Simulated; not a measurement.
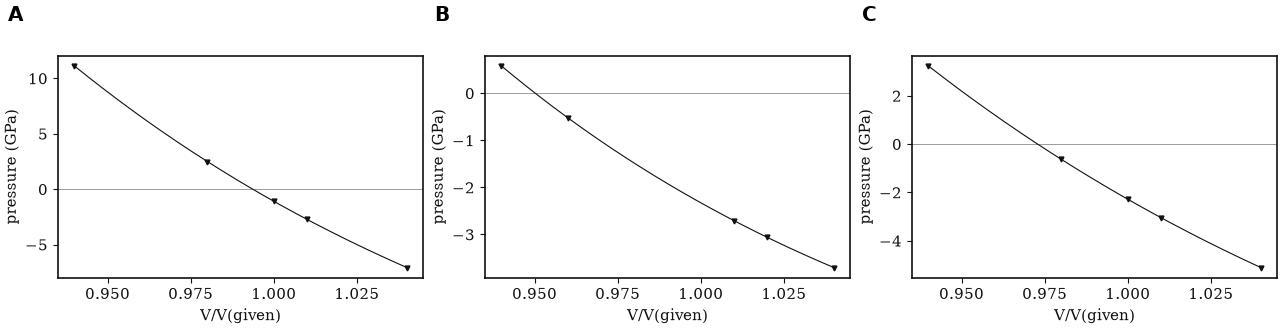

Each panel shows the pressure against V/V(given) for one of these solids: AgBr, Fm-3m (No. 225), 24.0 Å³/atom; InRh, Pm-3m (No. 221), 16.3 Å³/atom; TiSe₂, P-3m1 (No. 164), 21.7 Å³/atom.

Computed with an electronic-structure code: periodic Kohn-Sham DFT of a crystal at fixed atoms, scaled to the stated factor times the given cell; pressure positive in compression, energy less spherical unpolarised free atoms. Level: PBEsol.

Match the panels to the solids.

A is InRh (pressure from −7.1 GPa to 11.1 GPa); B is AgBr (pressure from −3.702 GPa to 0.581 GPa); C is TiSe₂ (pressure from −5.111 GPa to 3.238 GPa).

For InRh, limits of the calculation: PAW files made with PBE.

For TiSe₂, limits of the calculation: no gap: field gradients move with the k mesh; shape and atomic fractions are frozen while scaling, which makes layered, chain and framework solids too stiff.

Time and hardware: 15 timed runs behind this (inputs of 2 to 3 atoms) took 3 to 53 s of wall time each (median 6.3 s), on one thread of various AMD EPYC, Arm Neoverse and Intel Xeon processors. The hosts were shared, and the program was a development build.
